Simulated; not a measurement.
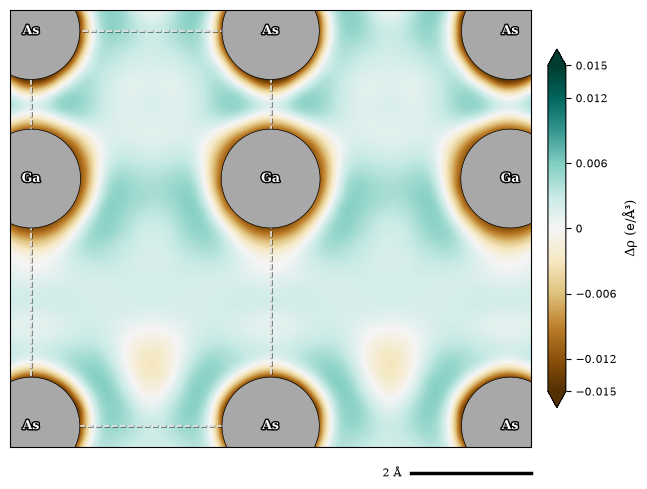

GaAs. Difference of the valence pseudo-densities of two functionals at the same geometry, on the (100) plane of the calculation cell: one of BLYP and RPBE less the other.

Both computed with an electronic-structure code (plane waves, PAW), on the same k-point mesh. Grey discs cover the atomic cores.

Which was subtracted from which, and what does the map show?

It is RPBE less BLYP. Against BLYP, RPBE gives less density around Ga (−0.006 e/Å³ on average at 1.0 Å from the nucleus) and more density in the space between the atoms (+0.002 e/Å³ on average).

Of two timed runs behind this (inputs of 4 atoms), the shorter took 5.6 s of wall time and the longer 6 s, on 2 threads of Arm Neoverse V1. The hosts were shared, and the program was a development build.
